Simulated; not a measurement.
Consider SiO2.

```cif
data_structure
_symmetry_space_group_name_H-M 'P 1'
_symmetry_Int_Tables_number 1
_cell_length_a 5.0837
_cell_length_b 5.0837
_cell_length_c 7.1009
_cell_angle_alpha 90.000
_cell_angle_beta 90.000
_cell_angle_gamma 90.000
_cell_volume 183.52
loop_
_atom_site_label
_atom_site_type_symbol
_atom_site_fract_x
_atom_site_fract_y
_atom_site_fract_z
_atom_site_occupancy
Si1 Si 0.29386 0.29386 0.00000 1
Si2 Si 0.20614 0.79386 0.25000 1
Si3 Si 0.70614 0.70614 0.50000 1
Si4 Si 0.79386 0.20614 0.75000 1
O1 O 0.24118 0.09345 0.17423 1
O2 O 0.40655 0.74118 0.42423 1
O3 O 0.75882 0.90655 0.67423 1
O4 O 0.59345 0.25882 0.92423 1
O5 O 0.74118 0.40655 0.57577 1
O6 O 0.90655 0.75882 0.32577 1
O7 O 0.25882 0.59345 0.07577 1
O8 O 0.09345 0.24118 0.82577 1
```

Space group P4₁2₁2.

Method: DFT PBE, scalar-relativistic, plane waves, PAW.

What can the converged valence pseudo-density and electron localisation function tell about the bonding?

Answer. Si–O (1.62 Å): ρ at the midpoint is about 1.2 e/Å³; the ELF peaks at about 0.85 between the atoms (a short, strongly polar bond).

Does the calculation give a band gap?

Answer. It is gapped, with a Kohn–Sham gap of 5.5 eV at the computed k-points, an upper bound to the gap of this method.

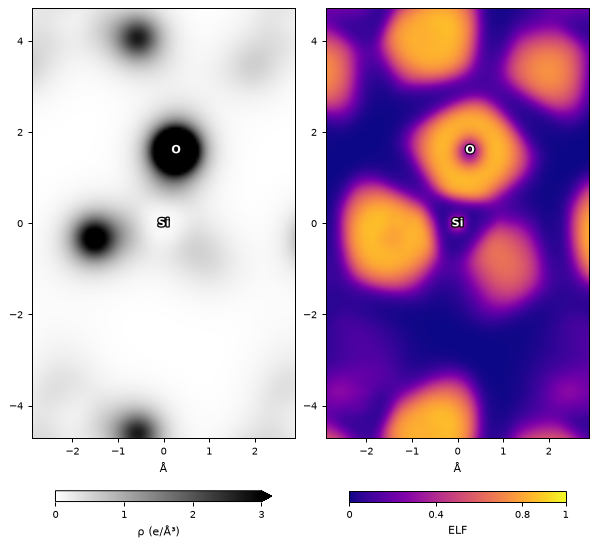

Computed valence pseudo-density and electron localisation function on the (101) plane of the conventional cell, in this order. Atoms just off the plane (Si, 0.4 Å away and O, 0.5 Å away) can leave unmarked features too.

The density is the valence pseudo-density of a PAW calculation; it isn't the true density close to the nuclei.

Cost: a run of the PBE single point behind this (12 atoms in its input) took 39 s of wall time on 4 threads of Intel Xeon at 2.7 GHz, with a peak memory of 1 GiB. Launch command: `dft run input.yaml --threads 4 --pin off --max-ram 10240MiB --backend cpu --events-out ev --progress --plain --runs-dir out`. The host was shared, and the program was a development build.
